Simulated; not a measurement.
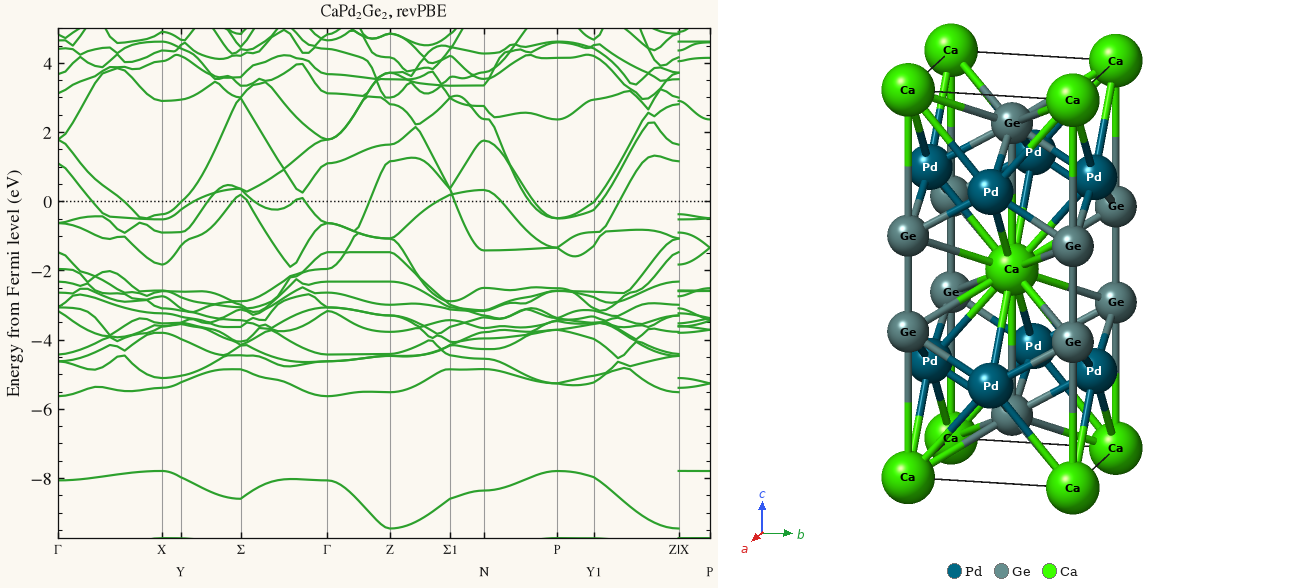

Write a caption that states what the plot shows.

Band structure of CaPd$_{2}$Ge$_{2}$, space group I4/mmm, 5 atoms in the primitive cell (a = 4.309 Å, c = 10.112 Å (tetragonal axes)), beside the structure. Level of theory: revPBE, built-in PAW, no spin polarisation, no spin-orbit coupling, 9×9×9 k mesh, 420 eV cutoff, Fermi-Dirac smearing of 0.05 eV. Energies are counted from the Fermi level.

A metal: bands cross the Fermi level along this path. At Γ the nearest levels lie 0.63 eV below and 1.10 eV above the Fermi level.

The PAW data sets were made with another functional. The cell is at 5 GPa in this functional. The cell is a database's computed one. Bands are joined in order of energy, so crossings between the computed points show as kinks or gaps. In reduced coordinates of the cell that was run, X is (0.5, −0.5, 0), Y is (0.5, −0.5, 0.091), Σ is (0.295, −0.295, 0.295), Z is (0.5, 0.5, −0.5), Σ1 is (0.705, 0.295, −0.295), N is (0.5, 0, 0), P is (0.75, −0.25, −0.25) and Y1 is (0.909, 0.091, −0.5).

Cost: the revPBE band structure behind this (5 atoms in its input) took 12 s on 2 threads of Intel Xeon 6975P-C (Granite Rapids), with a peak memory of 0.65 GiB. The host was shared, so the time is rough. The program was a development build.
